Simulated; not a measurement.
**A series of single points on HfN**

System: HfN (Cmcm, 4 atoms in the cell).
Method: DFT PBEsol, scalar-relativistic, plane waves, PAW, PAW set soft_1, no spin polarisation.

The 7 runs differ only in the geometry, by a shift of atoms along one path in a fixed cell. The shift s is measured from run 4: N3 moves along the Cartesian direction (0.00, 1.00, 0.00), and Hf1, Hf2 and N4 with it in fixed proportion. The structure derives from an entry of the Crystallography Open Database.

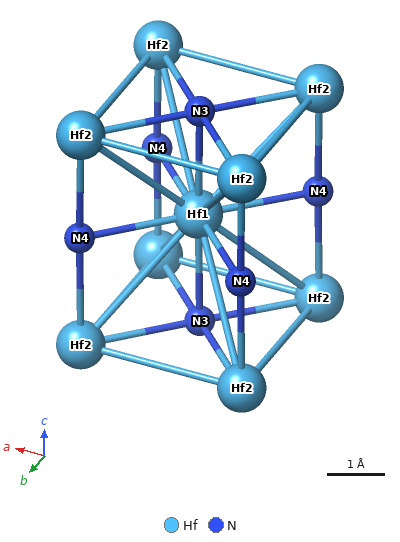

Figure 1. The structure of run 4 (ball-and-stick view of the cell of the calculation, seen at an oblique angle; atoms are numbered from 1 in the order of the input). An atom can appear more than once, as a periodic image.

**Input of run 4**
```yaml
crystal:
  lattice:
    - [0.0, -2.2508000098, -2.2508000098]
    - [0.0, 2.2508000098, -2.2508000098]
    - [4.5016000196, 0.0, 0.0]
  atoms:
    - { symbol: Hf, position: [0.5094855162, 0.4905144838, 0.5] }
    - { symbol: Hf, position: [-0.0094855162, 0.0094855162, 0.0] }
    - { symbol: "N", position: [0.4948229351, 0.5051770649, 0.0] }
    - { symbol: "N", position: [0.0051770649, -0.0051770649, 0.5] }
basis:
  ecutwfc: 520.0
kpoints:
  mp_grid: { grid: [14, 14, 10] }
hamiltonian:
  xc: pbesol
  pseudopotentials: { kind: paw, paw: { folder: soft_1 } }
scf:
  occupations: { method: gaussian, width: 0.15 }
output:
  forces: true
  stress: true
  eigenvalues: true
```

Command:
```bash
dft run input.yaml --threads 2 --pin off --max-ram 4096MiB --backend cpu --events-out ev --progress --plain --runs-dir out
```

Lattice vectors (Å) and fractional positions of run 4:
```
   0.000000   -2.250800   -2.250800
   0.000000    2.250800   -2.250800
   4.501600    0.000000    0.000000
Hf  0.509486  0.490514  0.500000
Hf -0.009486  0.009486  0.000000
N   0.494823  0.505177  0.000000
N   0.005177 -0.005177  0.500000
```

Run 6 differs from it as follows:
```diff
-    - { symbol: Hf, position: [0.5094855162, 0.4905144838, 0.5] }
-    - { symbol: Hf, position: [-0.0094855162, 0.0094855162, 0.0] }
-    - { symbol: "N", position: [0.4948229351, 0.5051770649, 0.0] }
-    - { symbol: "N", position: [0.0051770649, -0.0051770649, 0.5] }
+    - { symbol: Hf, position: [0.5090602171, 0.4909397829, 0.5] }
+    - { symbol: Hf, position: [-0.0090602171, 0.0090602171, 0.0] }
+    - { symbol: "N", position: [0.4848931324, 0.5151068676, 0.0] }
+    - { symbol: "N", position: [0.0151068676, -0.0151068676, 0.5] }
```

**Results, with one run withheld**

```tsv
run	shift s of N3 (Å)	free energy per atom, from the lowest run given (meV)	pressure (GPa)	force along the path (eV/Å)
1	−0.0670	15.51	1.21	1.874
2	−0.0447	6.85	0.71	1.234
3	−0.0223	1.70	0.35	0.610
4	0.0000	0.00	0.14	0.001
5	0.0223	1.69	0.07	−0.606
6	0.0447	?	?	?
7	0.0670	15.36	0.37	−1.850
```

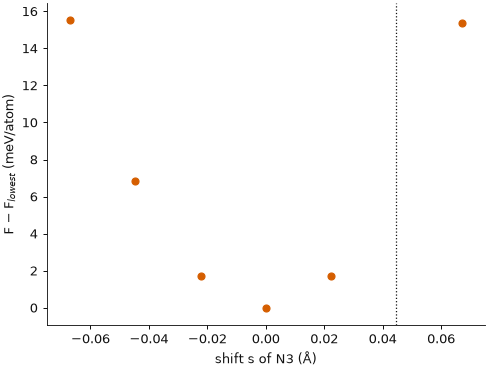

Figure 2. Free energy per atom of the runs given; the dotted line marks run 6.

What should run 6 give?

A cubic polynomial in the coordinate, fitted to the 6 runs given, misses them by at most 0.02 meV per atom. With x = s + 0.0075, it reads F = 0.17583 − 51.168 x + 3448.5 x² − 352.43 x³ (meV per atom). At run 6 it gives 6.85 meV per atom, and the run itself gives 6.80. The slope of the fit gives a force −dF/ds of −1.224 eV/Å along the path (summed over the atoms that move), and the printed forces give −1.223 eV/Å. The fit has its minimum at s = −0.0001 Å.

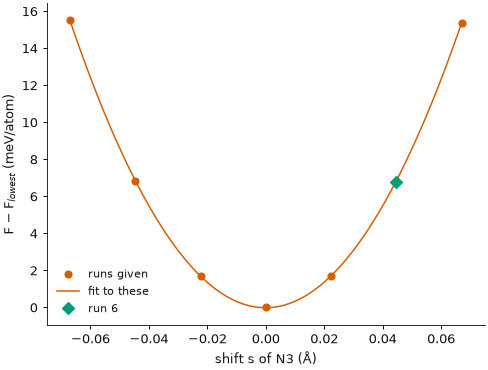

Figure 3. The fit and the withheld run.

**Output, shortened to warnings, some set-up lines, iterations and results (run 6)**
```
Warning: [file] the record states the generating functional pbe (its physics header spells it `PBE`), which answers neither for hamiltonian.xc's functional nor for the pbesol family's — results may be inconsistent (PPs are generated against a specific XC)
Warning: [file] the record states the generating functional pbe (its physics header spells it `PBE`), which answers neither for hamiltonian.xc's functional nor for the pbesol family's — results may be inconsistent (PPs are generated against a specific XC)
Basis set: ecut = 520 eV, 1245 PW (Γ), exchange–correlation on 48×48×72 points (8 copies of the dense FFT grid, shifted against one another)
Symmetry: 8 space group operations
k-points: 342 of 1960
Initial density: superposition of atomic densities (chi_scale 0.1, normalization cell, long waves kept (reshape's long-wave potential 0.00 eV rms))
[...]
SCF iter   1: F=—  HF=-31962.056530 eV  |F-HF|=—  |Δ(HF+E_count)|=         —  Δρ=4.67e-2  dr2=5.03e-1  ethr=3.10e-3  ⟨swp⟩=4.8  Hψ=41026  notcnv=0  defer=8
SCF iter   2: F=—  HF=-31962.020626 eV  |F-HF|=—  |Δ(HF+E_count)|=   3.59e-2  Δρ=2.86e-2  dr2=1.57e-1  ethr=8.11e-4  ⟨swp⟩=1.0  Hψ=15750  notcnv=0  defer=25
SCF iter   3: F=—  HF=-31962.006292 eV  |F-HF|=—  |Δ(HF+E_count)|=   1.43e-2  Δρ=5.94e-3  dr2=1.69e-2  ethr=2.53e-4  ⟨swp⟩=1.0  Hψ=12476  notcnv=0  defer=25
SCF iter   4: F=—  HF=-31962.003376 eV  |F-HF|=—  |Δ(HF+E_count)|=   2.92e-3  Δρ=1.77e-3  dr2=8.39e-4  ethr=2.72e-5  ⟨swp⟩=2.0  Hψ=22112  notcnv=0  defer=25
SCF iter   5: F=—  HF=-31962.002657 eV  |F-HF|=—  |Δ(HF+E_count)|=   7.19e-4  Δρ=1.18e-3  dr2=3.58e-4  ethr=1.35e-6  ⟨swp⟩=2.0  Hψ=24206  notcnv=0  defer=259
SCF iter   6: F=—  HF=-31962.002673 eV  |F-HF|=—  |Δ(HF+E_count)|=   1.59e-5  Δρ=3.20e-4  dr2=3.18e-5  ethr=5.77e-7  ⟨swp⟩=2.0  Hψ=17305  notcnv=0  defer=276
SCF iter   7: F=—  HF=-31962.002627 eV  |F-HF|=—  |Δ(HF+E_count)|=   4.63e-5  Δρ=6.35e-5  dr2=1.27e-6  ethr=5.13e-8  ⟨swp⟩=2.4  Hψ=20613  notcnv=0  defer=325
SCF iter   8: F=-31962.002627 eV  HF=-31962.002627 eV  |F-HF|=6.91e-8  |Δ(HF+E_count)|=   2.00e-7  Δρ=1.49e-5  dr2=9.46e-8  ethr=1.61e-10  ⟨swp⟩=8.2  Hψ=69185  notcnv=0
SCF 1 converged in 8 iterations: F = -31962.002627 eV  dr2 = 9.46e-8
SCF converged after 8 iterations
Free energy (F): -31962.002627 eV
Harris-Foulkes:  -31962.002627 eV  (|F-HF|=6.91e-8)
Internal energy: -31961.988008 eV  (E = F + TS)
E sigma→0 (E₀):  -31961.995317 eV
Entropy (-TS):   -0.014619 eV (-3.655 meV/atom)
Fermi energy:    22.241336 eV
--- Per-component energies (eV) ---
  E_band       = 266.711257
  E_kinetic    = 1079.117677
  E_local      = -11837.215258  (includes V_loc(G=0)·N_el)
  E_nonlocal   = 206.547229
  E_hartree    = 5826.347880
  E_xc         = -650.064775
  E_vxc        = -663.623646  (∫ρ·V_xc dr)
  E_paw        = -15402.437907  (= ΣΔE_a)
  E_vpaw       = -170.784329  (= ΣTr[D̂ρ^β])
  E_aug_tail   = 0.000093  (compensation charges beyond the density's cutoff)
  E_ewald      = -11186.841257
  E_core_change = 2.558310  (= ΣΔE_core)
  E_smearing   = -0.014619  (= −TS)
  E_closure    = -0.000000  (closes the sum)
  Σ components = -31962.002627   (vs F -31962.002627, Δ=0.00e0)
--- Forces (eV/Å), atoms counted from 1 ---
  atom   1  Hf     0.00000000     0.27940990     0.00000000
  atom   2  Hf     0.00000000    -0.27940990     0.00000000
  atom   3  N      0.00000000    -0.62333528     0.00000000
  atom   4  N      0.00000000     0.62333528     0.00000000
  max |Σ_I F_I| component: 0.00e0 eV/Å
--- Stress (GPa, compression-positive) ---
       -0.036042       0.000000       0.000000
        0.000000       0.585716       0.000000
        0.000000       0.000000      -0.095393
  P = ⅓ Tr σ = 0.1514 GPa (1.514 kbar)
```

The program warns: the PAW datasets were made with another functional. Spin–orbit coupling is left out, which matters for Hf.

Timing: 7 timed runs behind this (PBEsol single point; inputs of 4 atoms) needed 37 to 42 s of wall time each (median 38 s), on 2 threads of Arm Neoverse N1. The hosts were shared, and the program was a development build.
